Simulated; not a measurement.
**From BAs to BN**

System: BAs (P6₃/mmc, 4 atoms in the cell).
Method of the first run: DFT r2SCAN, scalar-relativistic, plane waves, PAW, no spin polarisation.
System of the second run: BN (4 atoms in the cell).

On the first run: The structure was made by swapping elements on the sites of another compound; it need not be a known phase. On the second run: The structure derives from a Materials Project entry. Text and figures count atoms from 1; the logs count them from 0 in places.

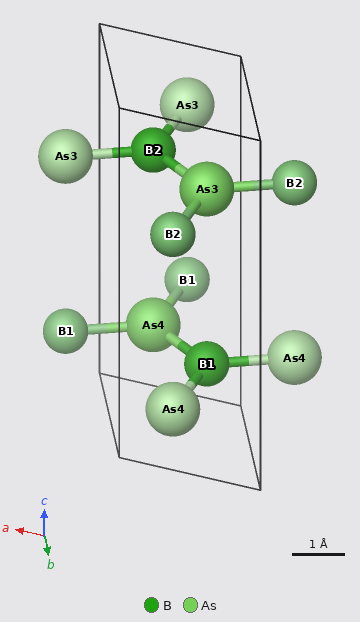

Fig. 1: The input geometry (ball-and-stick view of the cell of the calculation, seen at an oblique angle; neighbours outside the cell are drawn fainter; atoms are numbered from 1 in the order of the input). Near neighbours in the crystal (not all of them lie inside the picture): B has 3 As at 1.71 Å; As has 3 B at 1.71 Å.

### Input, the first run
```yaml
crystal:
  lattice:
    - [2.9593358611, 0.0, 0.0]
    - [-1.4796679306, 2.5628600341, 0.0]
    - [0.0, 0.0, 8.1342800726]
  atoms:
    - { symbol: B, position: [0.3333333333, 0.6666666667, 0.25] }
    - { symbol: B, position: [0.6666666667, 0.3333333333, 0.75] }
    - { symbol: As, position: [0.3333333333, 0.6666666667, 0.75] }
    - { symbol: As, position: [0.6666666667, 0.3333333333, 0.25] }
basis:
  ecutwfc: 500
kpoints:
  mp_grid: { grid: [6, 6, 2] }
hamiltonian:
  xc: r2scan
scf:
  occupations: { method: gaussian, width: 0.1 }
output:
  forces: true
  stress: true
  eigenvalues: true
```

Launched with:
```bash
dft run input.yaml --threads 1 --pin off --max-ram 2560MiB --backend cpu --events-out ev --progress --plain --runs-dir out
```

Hardware: 1 thread of Intel Xeon @ 2.50GHz (Skylake/Cascade Lake), 189 GiB of memory available, shared host.

### Output, shortened to warnings, some set-up lines, iterations and results (the first run)
```
Basis set: ecut = 500 eV, 1589 PW (Γ), exchange–correlation on 96×96×240 points (64 copies of the dense FFT grid, shifted against one another)
Symmetry: 24 space group operations
k-points: 14 of 72
Initial density: superposition of atomic densities (neutral atoms: chi_scale 0, normalization atom), corrected by the library's trained network
[...]
SCF iter   1: F=—  HF=-10036.583619 eV  |F-HF|=—  |Δ(HF+E_count)|=         —  Δρ=5.39e-3  dr2=1.69e-2  dr2_τ=5.47e-1  ethr=1.77e-3  ⟨swp⟩=5.6  Hψ=1425  notcnv=0
SCF iter   2: F=—  HF=-10036.641784 eV  |F-HF|=—  |Δ(HF+E_count)|=   5.82e-2  Δρ=2.90e-3  dr2=2.04e-3  dr2_τ=1.14e-4  ethr=4.71e-5  ⟨swp⟩=2.0  Hψ=712  notcnv=0
SCF iter   3: F=—  HF=-10036.642965 eV  |F-HF|=—  |Δ(HF+E_count)|=   1.18e-3  Δρ=1.28e-3  dr2=3.97e-4  dr2_τ=2.67e-5  ethr=5.67e-6  ⟨swp⟩=2.0  Hψ=546  notcnv=0
SCF iter   4: F=—  HF=-10036.643362 eV  |F-HF|=—  |Δ(HF+E_count)|=   3.97e-4  Δρ=1.22e-4  dr2=6.09e-6  dr2_τ=1.04e-6  ethr=1.10e-6  ⟨swp⟩=2.0  Hψ=420  notcnv=0
SCF iter   5: F=—  HF=-10036.643363 eV  |F-HF|=—  |Δ(HF+E_count)|=   5.14e-7  Δρ=3.97e-5  dr2=9.40e-7  dr2_τ=9.54e-8  ethr=1.69e-8  ⟨swp⟩=2.0  Hψ=422  notcnv=0
SCF iter   6: F=-10036.643363 eV  HF=-10036.643363 eV  |F-HF|=2.53e-8  |Δ(HF+E_count)|=   9.21e-9  Δρ=1.12e-5  dr2=3.73e-8  dr2_τ=7.94e-10  ethr=2.78e-10  ⟨swp⟩=4.9  Hψ=1496  …
SCF 1 converged in 6 iterations: F = -10036.643363 eV  dr2 = 3.73e-8
SCF converged after 6 iterations
Free energy (F): -10036.643363 eV
Harris-Foulkes:  -10036.643363 eV  (|F-HF|=2.53e-8)
Internal energy: -10036.643325 eV  (E = F + TS)
E sigma→0 (E₀):  -10036.643344 eV
Entropy (-TS):   -0.000037 eV (-0.009 meV/atom)
Fermi energy:    8.839455 eV
--- Per-component energies (eV) ---
  E_band       = -534.562996
  E_kinetic    = 334.305306
  E_local      = -4510.407701  (includes V_loc(G=0)·N_el)
  E_nonlocal   = -1312.390090
  E_hartree    = 2385.520363
  E_xc         = -221.461967
  E_vxc        = -266.483835  (∫ρ·V_xc dr)
  E_paw        = -3856.344121  (= ΣΔE_a)
  E_vpaw       = 435.670289  (= ΣTr[D̂ρ^β])
  E_aug_tail   = -0.000017  (compensation charges beyond the density's cutoff)
  E_vtau       = 13.701421  (kinetic-family band-sum trace: ∫τ·v_τ [+ j·A + Jᵃ·Aᵃ] dr)
  E_ewald      = -2852.913399
  E_core_change = -2.951700  (= ΣΔE_core)
  E_smearing   = -0.000037  (= −TS)
  E_closure    = -0.000000  (closes the sum)
  Σ components = -10036.643363   (vs F -10036.643363, Δ=0.00e0)
--- Forces (eV/Å), atoms counted from 1 ---
  atom   1  B      0.00000000    -0.00000000     0.00000000
  atom   2  B     -0.00000000     0.00000000     0.00000000
  atom   3  As     0.00000000     0.00000000     0.00000000
  atom   4  As     0.00000000    -0.00000000     0.00000000
  max |Σ_I F_I| component: 3.70e-17 eV/Å
--- Stress (GPa, compression-positive) ---
       99.250525       0.000000       0.000000
        0.000000      99.250525       0.000000
        0.000000       0.000000       0.258096
  P = ⅓ Tr σ = 66.2530 GPa (662.530 kbar)
```

For the second run the input was changed thus:
```diff
-    - [2.9593358611, 0.0, 0.0]
-    - [-1.4796679306, 2.5628600341, 0.0]
-    - [0.0, 0.0, 8.1342800726]
+    - [2.5124282281, 0.0, 0.0]
+    - [-1.2562141141, 2.1758266707, 0.0]
+    - [0.0, 0.0, 7.707265]
-    - { symbol: B, position: [0.3333333333, 0.6666666667, 0.25] }
-    - { symbol: B, position: [0.6666666667, 0.3333333333, 0.75] }
-    - { symbol: As, position: [0.3333333333, 0.6666666667, 0.75] }
-    - { symbol: As, position: [0.6666666667, 0.3333333333, 0.25] }
+    - { symbol: B, position: [0.33333333, 0.66666667, 0.25] }
+    - { symbol: B, position: [0.66666667, 0.33333333, 0.75] }
+    - { symbol: "N", position: [0.33333333, 0.66666667, 0.75] }
+    - { symbol: "N", position: [0.66666667, 0.33333333, 0.25] }
-  mp_grid: { grid: [6, 6, 2] }
+  mp_grid: { grid: [12, 12, 4] }
```

How does the second run compare with the first run?

The total energies belong to different systems, so their difference says nothing on which is more stable or more accurate. The gap on the mesh goes from 0.45 to 4.85 eV. The pressure goes from 66.25 to −3.25 GPa. The volume per atom goes from 15.42 to 10.53 Å³. The SCF takes 7 iterations against 6. The irreducible k-points go from 14 to 57. The plane waves at Γ go from 1589 to 1067. On the same kind of shared host the second run took about 1.5 times as long.

### Output, shortened to warnings, some set-up lines, iterations and results (the second run)
```
Basis set: ecut = 500 eV, 1067 PW (Γ), exchange–correlation on 80×80×240 points (64 copies of the dense FFT grid, shifted against one another)
Symmetry: 24 space group operations
k-points: 57 of 576
Initial density: superposition of atomic densities (neutral atoms: chi_scale 0, normalization atom), corrected by the library's trained network
[...]
SCF iter   1: F=—  HF=-1088.092931 eV  |F-HF|=—  |Δ(HF+E_count)|=         —  Δρ=7.99e-3  dr2=1.73e-2  dr2_τ=6.68e-1  ethr=1.77e-3  ⟨swp⟩=6.4  Hψ=4283  notcnv=0
SCF iter   2: F=—  HF=-1088.224899 eV  |F-HF|=—  |Δ(HF+E_count)|=   1.32e-1  Δρ=4.97e-3  dr2=4.17e-3  dr2_τ=2.89e-4  ethr=1.08e-4  ⟨swp⟩=2.0  Hψ=1825  notcnv=0
SCF iter   3: F=—  HF=-1088.224906 eV  |F-HF|=—  |Δ(HF+E_count)|=   7.20e-6  Δρ=9.06e-4  dr2=2.91e-4  dr2_τ=1.23e-4  ethr=2.60e-5  ⟨swp⟩=2.1  Hψ=1154  notcnv=0
SCF iter   4: F=—  HF=-1088.224859 eV  |F-HF|=—  |Δ(HF+E_count)|=   4.68e-5  Δρ=3.06e-4  dr2=3.13e-5  dr2_τ=2.16e-6  ethr=1.82e-6  ⟨swp⟩=2.0  Hψ=1109  notcnv=0
SCF iter   5: F=—  HF=-1088.224851 eV  |F-HF|=—  |Δ(HF+E_count)|=   8.12e-6  Δρ=1.32e-4  dr2=4.96e-6  dr2_τ=4.30e-7  ethr=1.96e-7  ⟨swp⟩=2.0  Hψ=1116  notcnv=0
SCF iter   6: F=—  HF=-1088.224852 eV  |F-HF|=—  |Δ(HF+E_count)|=   7.68e-7  Δρ=5.48e-5  dr2=8.97e-7  dr2_τ=1.54e-8  ethr=3.10e-8  ⟨swp⟩=2.1  Hψ=1041  notcnv=0
SCF iter   7: F=-1088.224852 eV  HF=-1088.224852 eV  |F-HF|=7.71e-9  |Δ(HF+E_count)|=   1.33e-9  Δρ=1.13e-5  dr2=3.58e-8  dr2_τ=6.64e-10  ethr=6.25e-10  ⟨swp⟩=3.6  Hψ=3198  …
SCF 1 converged in 7 iterations: F = -1088.224852 eV  dr2 = 3.58e-8
SCF converged after 7 iterations
Free energy (F): -1088.224852 eV
Harris-Foulkes:  -1088.224852 eV  (|F-HF|=7.71e-9)
Internal energy: -1088.224852 eV  (E = F + TS)
E sigma→0 (E₀):  -1088.224852 eV
Fermi energy:    5.396182 eV
--- Per-component energies (eV) ---
  E_band       = -71.669796
  E_kinetic    = 365.654439
  E_local      = -854.423502  (includes V_loc(G=0)·N_el)
  E_nonlocal   = 113.812973
  E_hartree    = 293.708203
  E_xc         = -181.490664
  E_vxc        = -251.843232  (∫ρ·V_xc dr)
  E_paw        = -419.497238  (= ΣΔE_a)
  E_vpaw       = -46.844445  (= ΣTr[D̂ρ^β])
  E_aug_tail   = 0.000041  (compensation charges beyond the density's cutoff)
  E_vtau       = 14.559237  (kinetic-family band-sum trace: ∫τ·v_τ [+ j·A + Jᵃ·Aᵃ] dr)
  E_ewald      = -405.893091
  E_core_change = -0.096013  (= ΣΔE_core)
  E_smearing   = -0.000000  (= −TS)
  E_closure    = 0.000000  (closes the sum)
  Σ components = -1088.224852   (vs F -1088.224852, Δ=0.00e0)
--- Forces (eV/Å), atoms counted from 1 ---
  atom   1  B      0.00000000    -0.00000000     0.00000000
  atom   2  B     -0.00000000     0.00000000     0.00000000
  atom   3  N     -0.00000000    -0.00000000     0.00000000
  atom   4  N      0.00000000     0.00000000     0.00000000
  max |Σ_I F_I| component: 8.33e-17 eV/Å
--- Stress (GPa, compression-positive) ---
       -4.381911      -0.000000       0.000000
       -0.000000      -4.381911       0.000000
        0.000000       0.000000      -0.982091
  P = ⅓ Tr σ = -3.2486 GPa (-32.486 kbar)
```

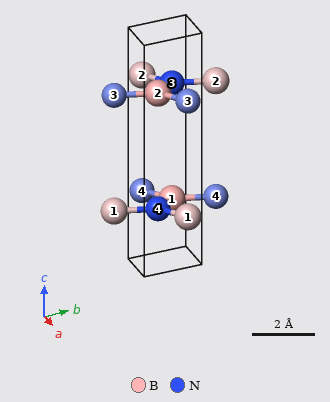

Fig. 2: The input structure of the second run (ball-and-stick view of the cell of the calculation, seen slightly off an axis; neighbours outside the cell are drawn fainter; atoms are numbered from 1 in the order of the input).

### The two runs side by side

| quantity | the first run | the second run |
| --- | --- | --- |
| outcome | converged | converged |
| free energy per atom (eV) | −2509.1608 | −272.0562 |
| gap on the mesh (eV) | 0.45 | 4.85 |
| pressure (GPa) | 66.25 | −3.25 |
| volume per atom (Å³) | 15.42 | 10.53 |
| largest force (eV/Å) | 0.000 | 0.000 |
| SCF iterations | 6 | 7 |
| irreducible k-points | 14 | 57 |
| plane waves at Γ | 1589 | 1067 |
| wall time (shared host) | 8 s | 12 s |
